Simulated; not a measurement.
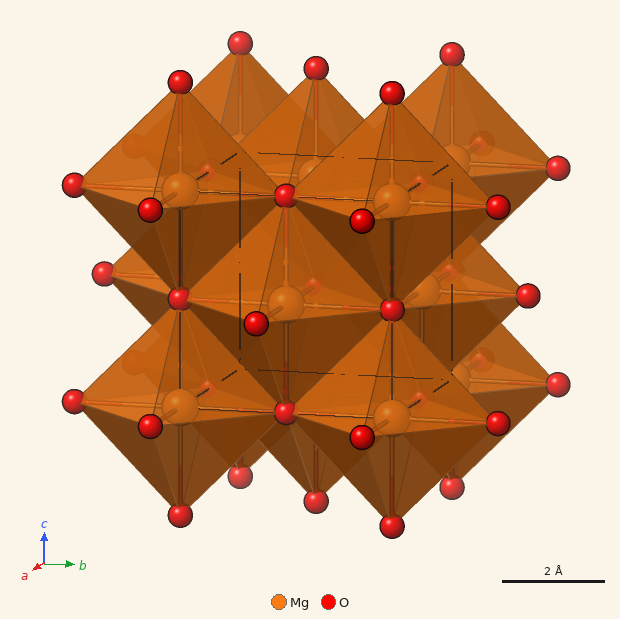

The figure gives a polyhedral picture of the atoms, viewed slightly off an axis. The conventional unit cell is drawn as a box. A few atoms beyond the faces are included.

MgO, rock salt (NaCl type), space group Fm-3m (No. 225), a = 4.353 Å, b = 4.353 Å, c = 4.353 Å, α = 90.00°, β = 90.00°, γ = 90.00°. The starting point was a structure based on an entry of the Crystallography Open Database. The cell was then strained or its atoms displaced on purpose. It went into a calculation with the program.

This one geometry was computed with an electronic-structure code (DFT, plane waves, PAW) at three levels of theory: r2SCAN, HSE06 and PBE. It was relaxed with r2SCAN and then strained.

Q: Which level gives the highest pressure at this volume, and what does that say about its equilibrium volume?

A: Highest: PBE (-9.0 GPa), which points to the largest equilibrium volume. Lowest, with the smallest volume: r2SCAN (-14.1 GPa) and HSE06 (-14.3 GPa). Levels within 0.5 GPa of each other can't be told apart.

Q: How does the band gap change with the level of theory?

A: PBE: a gap of 3.84 eV, direct; r2SCAN: a gap of 4.69 eV, direct; HSE06: a gap of 5.49 eV, direct.

Q: Collect the results in a table.

A:
| level | cutoff (eV) | k-mesh of the run's cell | gap (eV) | pressure (GPa) |
| --- | --- | --- | --- | --- |
| r2SCAN | 500 | 10×10×10 | 4.69 | -14.1 |
| HSE06 | 420 | 8×8×8 | 5.49 | -14.3 |
| PBE | 420 | 10×10×10 | 3.84 | -9.0 |

Gaps are taken on the k-mesh, the band path or extra points of each run.

Wall times with 2 atoms in the input: PBE single point, 0.69 s; r2SCAN single point, 1.3 s; HSE06 single point, 22 s. They ran on 4 threads of Intel Xeon at 2.7 GHz. Launch command: `dft run input.yaml --threads 4 --pin off --max-ram 5529MiB --backend cpu --events-out ev --progress --plain --runs-dir out`. Each time covers all that its run computed. The hosts were shared with other jobs. The program was a development build.
